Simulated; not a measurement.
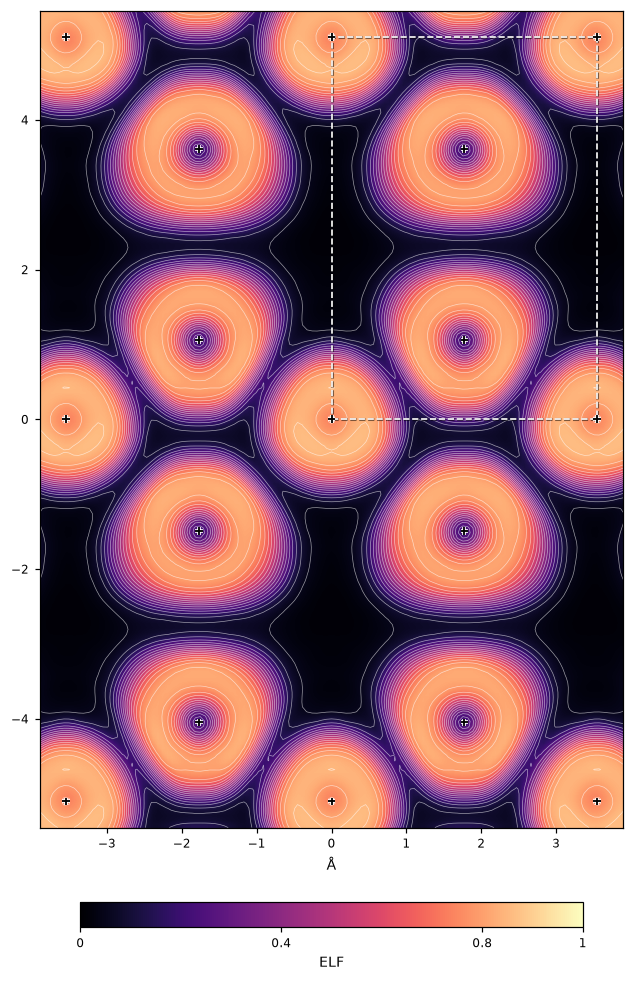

The ELF on a plane through atoms (crosses mark nuclei in the plane).

Theory: DFT PBE, scalar-relativistic, plane waves, PAW.

Candidates:
A. CaSi2, a = 3.82 Å, b = 3.82 Å, c = 4.52 Å, α = 90.00°, β = 90.00°, γ = 120.00°. Space group P-3m1; changed on purpose from its base cell (volume × 0.88, shape and atoms relaxed); computed pressure about 9 GPa in this cell.
B. CdTe, a = 4.53 Å, b = 4.53 Å, c = 7.44 Å, α = 90.00°, β = 90.00°, γ = 120.00°. Space group P6₃mc; a structure from a database of computed crystals, not necessarily the ambient phase; changed on purpose from its base cell (volume × 0.91, shape and atoms relaxed); computed pressure about 4 GPa in this cell.
C. HfO2, a = 3.55 Å, b = 3.55 Å, c = 5.10 Å, α = 90.00°, β = 90.00°, γ = 90.00°. Space group P4₂/nmc; a structure from a database of computed crystals, not necessarily the ambient phase; changed on purpose from its base cell (volume × 0.94, shape and atoms relaxed); computed pressure about 13 GPa in this cell.

Which candidate gave the map?

Answer. Candidate C: HfO2 on the (010) plane of the conventional cell, which holds Hf and O. Hf–O (2.06 Å): the ELF peaks at about 0.85 in the valence shell of O, 0.6 Å from its nucleus, and drops to about 0.20 between the two atoms: no shared electron pair shows on this line. Hf–O (2.32 Å): the ELF peaks at about 0.85 in the valence shell of O, 0.6 Å from its nucleus, and drops to about 0.10 between the two atoms; no localised pair shows between them.

Run times: 3 timed runs behind this (PBE fixed-volume relaxation; inputs of 3 to 6 atoms) took 22 to 48 s of wall time each, on one thread of various AMD EPYC and Intel Xeon processors. Launch command: `dft run input.yaml --threads 1 --pin off --max-ram 2560MiB --backend cpu --events-out ev --progress --plain --runs-dir out`. The hosts were shared, so the times are rough. The program was a development build.
